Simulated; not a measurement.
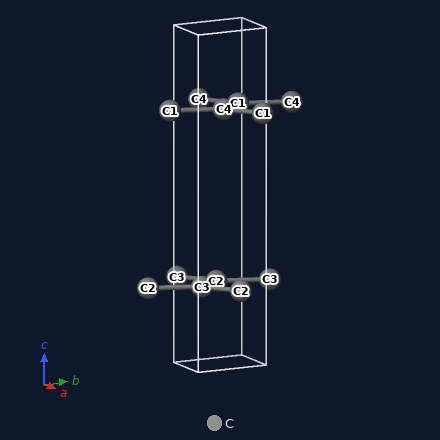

The system is C (Cmme, No. 67; 4 atoms in the cell); the picture shows the reference structure. The energy is mapped over two homogeneous strains (x along [1 0 0], y along [0 1 0], z along [0 0 1] of the conventional cell). First axis: normal strain along x. Second axis: normal strain along y. Nothing is relaxed (fractional coordinates fixed). The grid has 7 × 7 points. Points are written as (first, second). All energies are given in meV/atom relative to the lowest grid point. All numbers below come from DFT PBE, scalar-relativistic, plane waves, PAW. Settings: cutoff 520 eV, k-mesh 18×18×6 in the order of the run's cell vectors, gaussian smearing 0.15 eV, no spin polarisation.

Its coordinates:

```yaml
crystal:
  lattice:
    - [1.23328, -2.13604, 0.00000]
    - [1.23328, 2.13604, 0.00000]
    - [0.00000, 0.00000, 8.70702]
  atoms:
    - { symbol: C, position: [0.08333, 0.91667, 0.75030] }
    - { symbol: C, position: [0.58333, 0.41667, 0.24970] }
    - { symbol: C, position: [0.91667, 0.08333, 0.24970] }
    - { symbol: C, position: [0.41667, 0.58333, 0.75030] }
```

Range: normal strain along x from −7.00 to 7.00 %; normal strain along y from −7.00 to 7.00 %.

### What will the energy surface look like?

The lowest grid point is at (0.00 %, 0.00 %). No other kind of well shows on this grid. The highest grid point, (−7.00 %, −7.00 %), lies 402 meV/atom above the lowest. Round the minimum the valley is somewhat tilted: raising normal strain along x shifts the best value of normal strain along y downwards (coupling k₁₂/√(k₁₁k₂₂) about 0.2).

```
normal strain along y ↓, normal strain along x →  −7.00  −4.67  −2.33  0.00  2.33  4.67  7.00
                                            7.00    245    167    128   124   151   205   280
                                            4.67    193    108     65    58    82   132   205
                                            2.33    165     75     26    15    35    82   151
                                            0.00    167     70     17     0    15    58   124
                                           −2.33    204    100     39    17    27    65   127
                                           −4.67    280    168    100    71    75   109   167
                                           −7.00    402    280    204   168   167   195   248
```

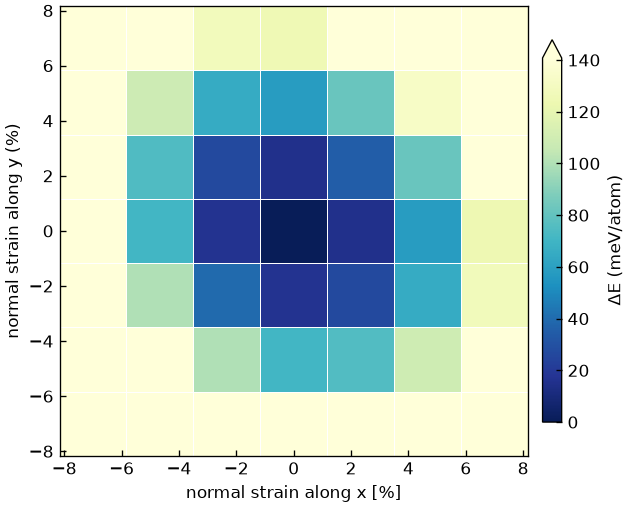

The picture shows one coloured cell a grid point, one colour for all values above the top of the scale.

Each point was launched as `dft run input.yaml --threads 2 --pin off --max-ram 4096MiB --backend cpu --events-out ev --progress --plain --runs-dir out`. The whole map (49 points run) took 8.9 min on 2 threads of Arm Neoverse V1, with other jobs on the host.

PAW datasets: the set soft_1.
